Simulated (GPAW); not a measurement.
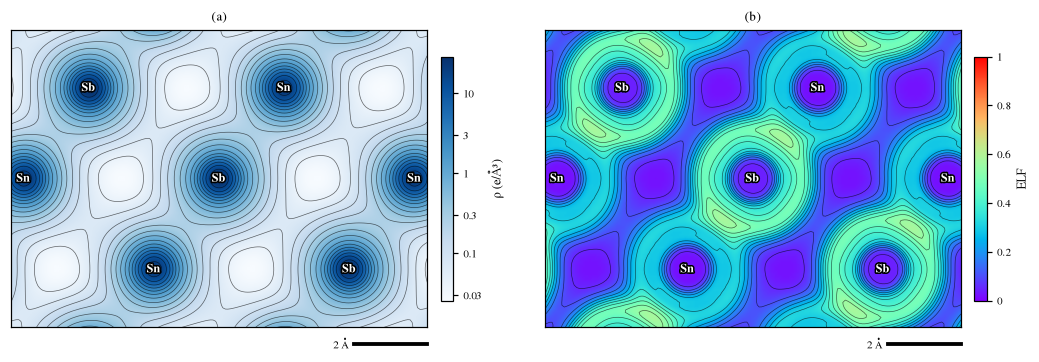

Figure. SnSb. (a) valence electron density; (b) electron localisation function on the (110) plane of the conventional cell.

Space group R-3m.

Method: Kohn-Sham DFT of a periodic cell, PBE, GPAW PAW data sets (gpaw-data 1.2.1) in GPAW.

Q: What do the fields say about this system?

A: The section cuts through Sb and Sn sites.
Sn–Sb (3.06 Å): ρ is about 0.25 e/Å³ halfway; the ELF is about 0.55 at the midpoint.
Between the atoms the lowest density in this plane is 0.03 e/Å³.

Cost: the PBE single point behind this (2 atoms in its input) took 51 s of wall time on one thread of Arm Neoverse V1. The host was shared, so the time is rough.
